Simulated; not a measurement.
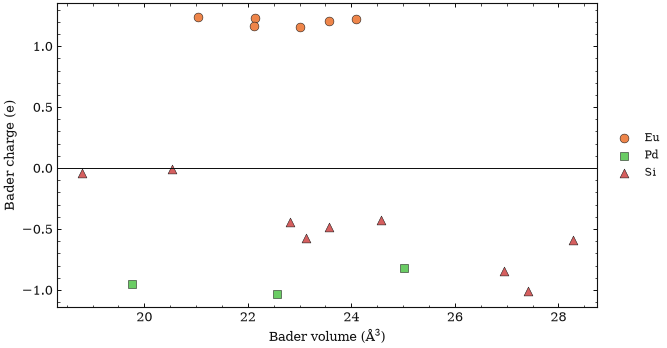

Bader charges of the atoms (positive: electrons lost), against the volumes of their basins.

Structure: Eu2Si3Pd (amorphous cell), 18 atoms in the cell.

Method: DFT PBE, scalar-relativistic, plane waves, PAW, spin-polarised, 2×2×2 k mesh, 420 eV cutoff, Gaussian smearing of 0.05 eV.

What are the charges by element?

The Bader charges are Eu from +1.15 to +1.24 e, Si from −1.01 to −0.01 e and Pd from −1.03 to −0.82 e. Summed over the cell, Eu gives up most (7.2 e) and Si takes most (4.4 e).

Are all Si atoms alike?

The charges of the Si atoms differ by up to 1.00 e, so they sit on unlike sites.

Which atoms take the most room?

Si has the largest basins, 24.0 Å³ on average, and Pd the smallest, 22.4 Å³.

The run may have settled in a state above the lowest, so this need not be the ground state. The atoms aren't at rest in this cell (largest force 0.5 eV/Å), so the relaxed material can differ. Spin-orbit coupling is left out, which matters for Eu.

The PBE single point behind this (18 atoms in its input) took 49 s on 8 threads of Arm Neoverse V2, with a peak memory of 3.2 GiB. The command was `dft run input.yaml --threads 8 --pin off --max-ram 14336MiB --backend cpu --events-out ev --progress --plain --runs-dir out`. The host was shared, and the program was a development build.
